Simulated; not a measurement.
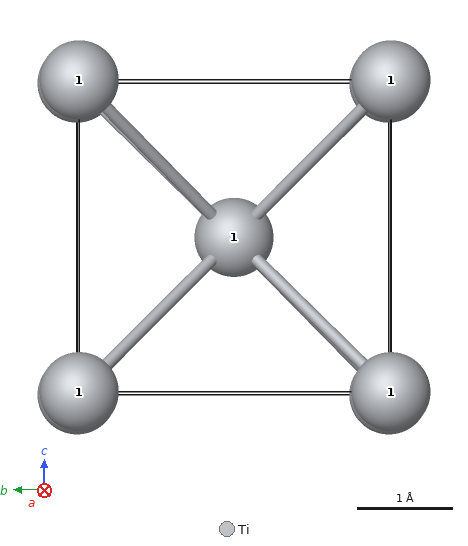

This is a symmetric starting cell of Ti. A ball-and-stick model of the conventional cell (2 times the calculation's cell), seen from a free direction. Lengths and directions refer to the drawn axes.

Computed with DFT PBEsol, scalar-relativistic, plane waves, PAW. (plane-wave cutoff 420 eV; k-point mesh 16 × 16 × 16; occupations gaussian; smearing width 0.1 eV; no spin polarisation)

Now this is done to it. The cell is strained by +2.1 % along [1 0 1], −1.2 % along [1 0 −1], −2.6 % along b (volume −1.8 %), the atoms keeping their fractional coordinates. No relaxation follows. The starting cell wasn't computed here and needn't be at equilibrium, so the pressure needn't be due to the change alone.

The input:
```yaml
crystal:
  lattice:
    - [-1.6199952, 1.59874425, 1.62242388]
    - [1.67352462, -1.59631557, 1.67352462]
    - [1.62242388, 1.59874425, -1.6199952]
  atoms:
    - { symbol: Ti, position: [0.0, 0.0, 0.0] }
basis:
  ecutwfc: 420
kpoints:
  mp_grid: { grid: [16, 16, 16] }
hamiltonian:
  xc: pbesol
scf:
  occupations: { method: gaussian, width: 0.1 }
output:
  forces: true
  stress: true
  eigenvalues: true
```

Run as
```bash
dft run input.yaml --threads 1 --pin off --max-ram 1331MiB --backend cpu --events-out ev --progress --plain --runs-dir out
```

> Predict the response.

Among the bonded contacts that change: Ti–Ti 2.842 → 2.795 to 2.860 Å. The space group (tolerance 0.01 Å) goes from Im-3m (No. 229) to Fmmm (No. 69). The pressure is −5.1 GPa (not all of it need come from the change, since the unchanged cell can be under pressure at this level too). The principal stresses (compression positive) are −3.6 GPa along [1 0 −1], −5.6 GPa roughly along b, −6.1 GPa along [3 1 3]. All forces vanish by symmetry.

Drawn alike, the variant:

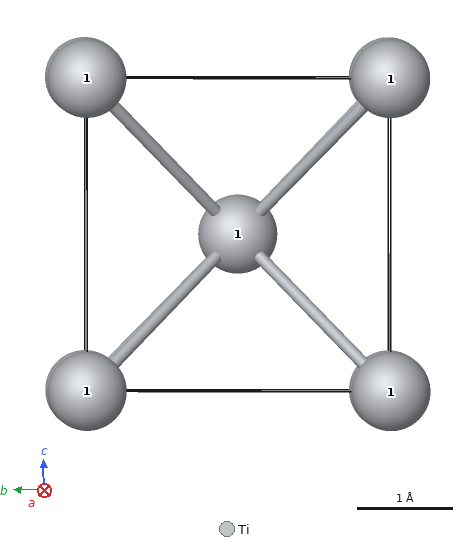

Time and hardware: the PBEsol single point behind this took 27 s on one thread (processor not recorded). The program was a development build.
